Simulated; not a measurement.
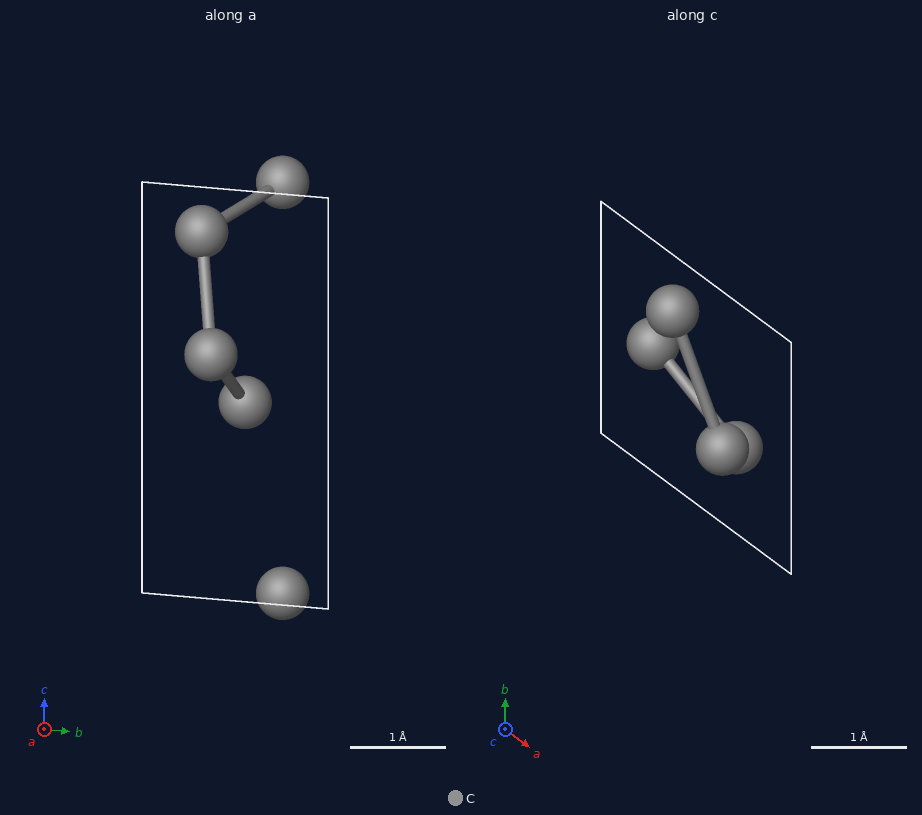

The crystal in a ball-and-stick representation, seen along the a axis and along the c axis. The simulation cell is outlined; an atom on or near a face, edge or corner is repeated at each equivalent position.

The run was set up as follows:
```yaml
crystal:
  lattice:
    - [2.4917272665, -0.1227909981, -0.0432583419]
    - [-1.3522037569, 2.0336338809, -0.0669169603]
    - [-0.0706410882, -0.1669653957, 4.3241210995]
  atoms:
    - { symbol: C, position: [0.3760699844, 0.7552476192, 0.0286041871] }
    - { symbol: C, position: [0.7108349809, 0.3704630176, 0.5944258989] }
    - { symbol: C, position: [0.2743952452, 0.5540294106, 0.4852850651] }
    - { symbol: C, position: [0.6386997894, 0.3202599527, 0.8916848489] }
basis:
  ecutwfc: 500
kpoints:
  mp_grid: { grid: [12, 12, 6] }
hamiltonian:
  xc: r2scan
scf:
  occupations: { method: gaussian, width: 0.05 }
output:
  forces: true
  stress: true
  eigenvalues: true
```
Run as:
```sh
dft run input.yaml --threads 2 --pin off --max-ram 5120MiB --backend cpu --events-out ev --progress --plain --runs-dir out
```

Calculation details: unnamed code, DFT r2SCAN, scalar-relativistic, plane waves, PAW; a plane-wave cutoff of 500 eV, k-points on a 12×12×6 grid, Gaussian smearing of 0.05 eV, no spin polarisation.

**Is it conducting or gapped at this level?**

No gap: in this calculation bands cross the Fermi level.

**Which way would the volume go on relaxing?**

The computed pressure is 107.6 GPa (compressed: it would expand). The stress isn't hydrostatic: its largest component is 153.8 GPa in size.

Its origin is an entry, possibly a prediction, of the Crystallography Open Database. The cell was then strained or its atoms displaced on purpose. The program was used for an electronic-structure calculation on it.

At this level of theory the cell isn't at rest (compressed, at 108 GPa and force components up to 11.5 eV/Å), so its distances can differ from those at equilibrium, the more so the softer the solid.

Run time: the r2SCAN single point behind this (4 atoms in its input) took 13 s on 2 threads of Intel Xeon Platinum 8259CL (Skylake/Cascade Lake), with a peak memory of 0.54 GiB. The host was shared, and the program was a development build.
